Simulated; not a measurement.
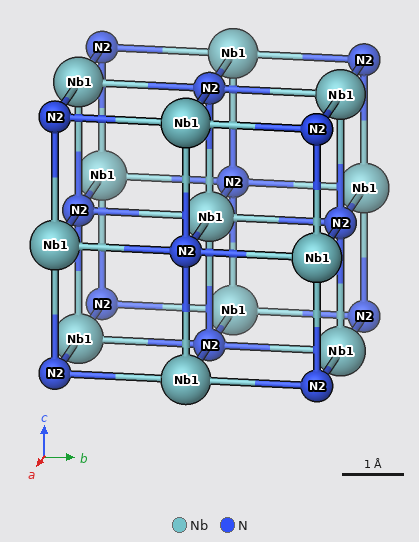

The structure as given in the input (ball-and-stick view of the cell 4 times as large as that of the calculation, set on its symmetry axes, seen slightly off an axis; atoms are numbered from 1 in the order of the input). Near neighbours in the crystal (not all of them lie inside the picture): Nb has 6 N at 2.20 Å; N has 6 Nb at 2.20 Å.

# Single-point calculation of NbN

System: NbN (Fm-3m, 2 atoms in the cell).
Method: DFT, PBE, dispersion d3bjatm, plane waves, PAW, no spin polarisation.

The structure derives from an entry of the Crystallography Open Database. Figures and captions count atoms from 1; the log counts them from 0 in places.

## The input
```yaml
crystal:
  lattice:
    - [0.0, 2.1977277065, 2.1977277065]
    - [2.1977277065, 0.0, 2.1977277065]
    - [2.1977277065, 2.1977277065, 0.0]
  atoms:
    - { symbol: Nb, position: [0.5, 0.5, 0.5] }
    - { symbol: "N", position: [0.0, 0.0, 0.0] }
basis:
  ecutwfc: 420
kpoints:
  mp_grid: { grid: [16, 16, 16] }
hamiltonian:
  xc: pbe
  dispersion: d3bjatm
scf:
  occupations: { method: fermi_dirac, width: 0.15 }
  initial_density: { chi_scale: 0.3 }
output:
  forces: true
  eigenvalues: true
  stress: true
```

Hardware: 1 thread of Intel Xeon @ 2.50GHz (Skylake/Cascade Lake), 189 GiB of memory available, shared host.

Run as:
```bash
dft run input.yaml --threads 1 --pin off --max-ram 3072MiB --backend cpu --events-out ev --progress --plain --runs-dir out
```

## The program's output
```
Engine: dft, x86_64-unknown-linux-gnu
Pseudopotentials: kind: paw
Pseudopotential: Nb, paw, valence charge 13, recommended cutoff 420 eV (normal), Nb.paw
Pseudopotential: N, paw, valence charge 5, recommended cutoff 420 eV (normal), N.paw
Functional definition: PBE
  parameter kappa = 0.804
  parameter beta = 0.06672455060314922
  exchange = pbe_x(kappa = kappa, mu = beta*pi^2/3)
  correlation = pbe_c(beta = beta)
Crystal: 2 atoms, lattice volume = 21.230 Å³
Basis set: ecut = 420 eV, 411 PW (Γ), exchange–correlation on 48×48×48 points (8 copies of the dense FFT grid, shifted against one another)
Bands: 13, of which v1, the nominal top of the filled ones, is band 9 counted from 1 (8 counted from 0)
Symmetry: 48 space group operations
Space group: Fm-3m (ITA 225), of the structure as read, at distance tolerance 2.8e-5 Å
k-points: 145 of 4096
Non-local potential: Nb, projectors of the file, l = 0: 3, l = 1: 2, l = 2: 2, l = 3: 1
Non-local potential: N, projectors of the file, l = 0: 2, l = 1: 2, l = 2: 1
PAW form: soft (Blöchl's): semilocal exchange-correlation on the pseudo side does not see the compensation charge
PAW one-centre angular grid: Nb, 590 points (default); XC on 64 Gauss nodes
PAW one-centre angular grid: N, 110 points (default); XC on 64 Gauss nodes
Initial density: superposition of atomic densities (chi_scale 0.3, normalization cell, long waves kept (reshape's long-wave potential 0.00 eV rms))
Initial wavefunctions: pseudopotential atomic-orbital guess
Functional: x = pbe(κ = 0.804, μ = 0.2195149727645171), c = pbe(β = 0.06672455060314922)
SCF iter   1: F=—  HF=-4940.223699 eV  |F-HF|=—  |Δ(HF+E_count)|=         —  Δρ=1.61e-1  dr2=5.65e0  ethr=3.10e-3  ⟨swp⟩=5.1  Hψ=21072  notcnv=0  defer=11
automatic band count: the SCF goes on with 17 bands, as 13 were too few: the levels above may hold too much charge
preconditioner: auto → none  [metal: Δε(μ)=0.042 eV  Ē_g=14.376 eV  σ=0.150 eV  W_gap=0.07  n_scr=8 (ndim 8)  ℏωp=25.5 eV  f_vac=0.000  D(μ)=1.09/eV (n_scr^D=14)  sad-step TF]
SCF iter   2: F=—  HF=-4939.705389 eV  |F-HF|=—  |Δ(HF+E_count)|=   5.18e-1  Δρ=1.09e-1  dr2=2.78e0  ethr=3.10e-3  ⟨swp⟩=2.0  Hψ=4437  notcnv=0  defer=121
SCF iter   3: F=—  HF=-4939.158335 eV  |F-HF|=—  |Δ(HF+E_count)|=   5.47e-1  Δρ=1.36e-2  dr2=4.39e-2  ethr=3.10e-3  ⟨swp⟩=2.3  Hψ=4161  notcnv=0  defer=122
SCF iter   4: F=—  HF=-4939.151820 eV  |F-HF|=—  |Δ(HF+E_count)|=   6.51e-3  Δρ=2.80e-3  dr2=2.03e-3  ethr=2.44e-4  ⟨swp⟩=1.4  Hψ=3541  notcnv=0  defer=112
SCF iter   5: F=—  HF=-4939.151149 eV  |F-HF|=—  |Δ(HF+E_count)|=   6.72e-4  Δρ=3.45e-4  dr2=2.44e-5  ethr=1.13e-5  ⟨swp⟩=2.8  Hψ=3623  notcnv=0  defer=112
SCF iter   6: F=—  HF=-4939.151142 eV  |F-HF|=—  |Δ(HF+E_count)|=   6.69e-6  Δρ=6.34e-5  dr2=4.11e-7  ethr=1.36e-7  ⟨swp⟩=1.0  Hψ=2377  notcnv=0  defer=112
SCF iter   7: F=-4939.151142 eV  HF=-4939.151142 eV  |F-HF|=6.23e-10  |Δ(HF+E_count)|=   2.13e-7  Δρ=3.90e-6  dr2=2.22e-9  ethr=5.56e-10  ⟨swp⟩=7.9  Hψ=11177  notcnv=0
SCF 1 converged in 7 iterations: F = -4939.151142 eV  dr2 = 2.22e-9
  greatest PAW one-centre occupation: 0.998 electrons in one spin orbital (limit 2), on the Nb atom at site 0 (counted from 0), in its partial waves of l = 0
```

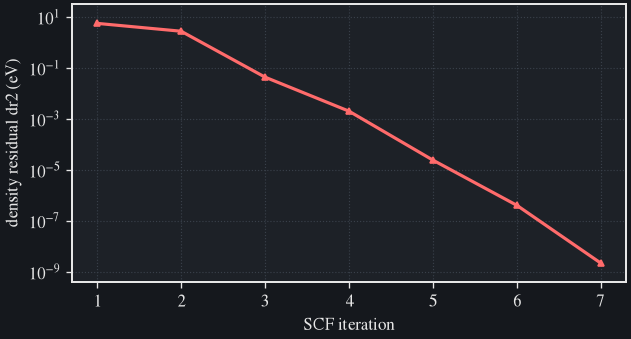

Convergence of the self-consistent field: density residual dr2 against the SCF iteration. The residual falls at every step.

```
SCF converged after 7 iterations
Free energy (F): -4939.151142 eV
Harris-Foulkes:  -4939.151142 eV  (|F-HF|=6.23e-10)
Internal energy: -4939.079588 eV  (E = F + TS)
E sigma→0 (E₀):  -4939.115365 eV
Entropy (-TS):   -0.071554 eV (-35.777 meV/atom)
Fermi energy:    20.561163 eV
--- Per-component energies (eV) ---
  E_band       = -10.317359
  E_kinetic    = 528.993507
  E_local      = -723.448967  (includes V_loc(G=0)·N_el)
  E_nonlocal   = 163.837172
  E_hartree    = 218.940428
  E_xc         = -237.371453
  E_vxc        = -291.803123  (∫ρ·V_xc dr)
  E_paw        = -3200.114209  (= ΣΔE_a)
  E_vpaw       = -125.776527  (= ΣTr[D̂ρ^β])
  E_aug_tail   = 0.000099  (compensation charges beyond the density's cutoff)
  E_ewald      = -1689.004176
  E_disp       = -0.911990  (pairwise vdW)
  E_smearing   = -0.071554  (= −TS)
  E_closure    = -0.000000  (closes the sum)
  Σ components = -4939.151142   (vs F -4939.151142, Δ=0.00e0)
--- Forces (eV/Å), atoms counted from 1 ---
  atom   1  Nb     0.00000000    -0.00000000     0.00000000
  atom   2  N     -0.00000000     0.00000000    -0.00000000
  max |Σ_I F_I| component: 2.94e-29 eV/Å
--- Stress (GPa, compression-positive) ---
       -0.375272      -0.000000       0.000000
       -0.000000      -0.375272       0.000000
        0.000000      -0.000000      -0.375272
  P = ⅓ Tr σ = -0.3753 GPa (-3.753 kbar)
--- Band table (eV; the first three rows and the last of 145) ---
  k-point 0: bands = ["-35.8047", "-11.4722", "-11.4722", "-11.4722", "2.9608", "17.2322", "17.2322", "17.2322", "18.5685", "18.5685", "18.5685", "20.4371", "20.4371", "23.7823", "29.9406", "43.2166", "43.2166"]
  k-point 1: bands = ["-35.7996", "-11.5159", "-11.4758", "-11.4758", "3.0464", "16.7573", "16.8675", "16.8675", "18.7175", "18.7175", "18.8266", "20.8417", "20.8417", "24.0180", "30.1984", "42.3075", "42.7349"]
  k-point 2: bands = ["-35.7850", "-11.6386", "-11.4858", "-11.4858", "3.2920", "15.8228", "16.1505", "16.1505", "19.0451", "19.0451", "19.2165", "21.7864", "21.7864", "24.6325", "30.9034", "40.6706", "41.4456"]
  k-point 144: bands = ["-35.6244", "-12.0807", "-12.0807", "-11.8517", "4.2975", "13.8905", "14.5553", "14.5553", "20.4655", "20.4655", "23.3768", "24.0150", "25.1458", "32.3224", "32.4073", "32.4073", "36.5829"]
```

## Key numbers

- outcome: converged
- space group (tolerance 0.01 Å): Fm-3m (225)
- electrons treated: 18
- free energy: −4939.1511 eV
- Fermi energy: 20.561 eV
- gap on the k-point mesh: none (metallic)
- pressure: −0.38 GPa
- largest force (length of the vector): under 0.001 eV/Å
- wall time: 6.8 s
- peak memory: 0.34 GiB

## Notes

Settings chosen away from the usual ones: hamiltonian.dispersion set to d3bjatm; scf.initial_density.chi_scale set to 0.3. Results for this metal are sensitive to the k-point mesh.
